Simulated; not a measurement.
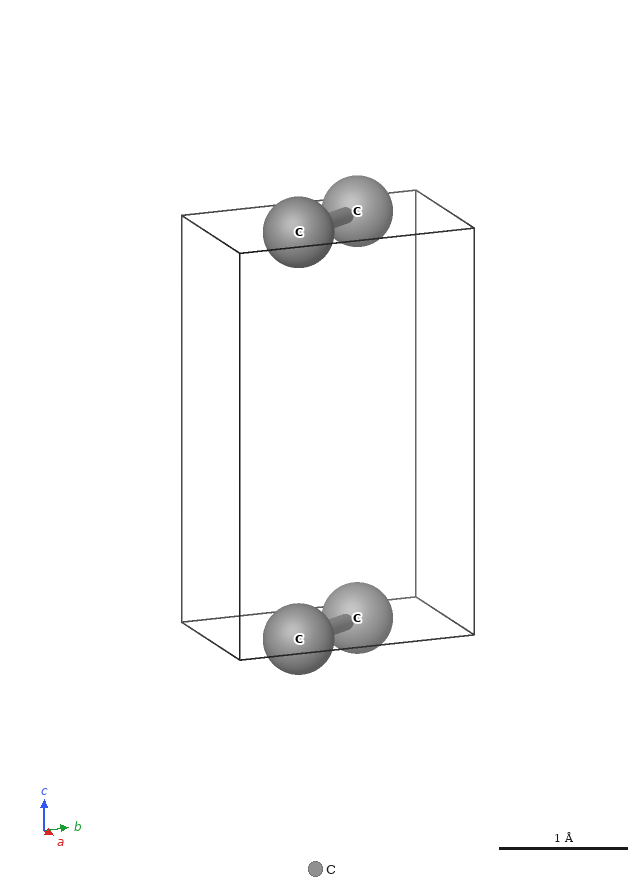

The crystal in a ball-and-stick representation, seen slightly off an axis. The edges of the conventional unit cell are marked.

The cell measures a = 2.43 Å, b = 2.43 Å, c = 3.22 Å, α = 90.00°, β = 90.00°, γ = 120.00°.

Question: How many atoms does the box hold, once sharing is allowed for?

Answer: 2 (carbon), counting shared atoms by their share.

Question: State the space group and its number.

Answer: P6/mmm (No. 191), with C on 2c.

Question: How do the bonded atoms link up through the crystal?

Answer: The bonds build C layers parallel to (001).

Provenance: a structure listed in the Materials Project. It was relaxed with DFT LDA, scalar-relativistic, plane waves, PAW under a constraint or pressure on the cell, so some stress remains.

At this level of theory the cell isn't at rest (compressed, at 5 GPa), so its distances can differ from those at equilibrium, the more so the softer the solid.

The run behind this (2 atoms in its input) took 76 s (wall time) on one thread of Intel Xeon at 2.5 GHz (Skylake/Cascade Lake), with a peak memory of 0.37 GiB. The host was shared, so the time is rough. The program was a development build.
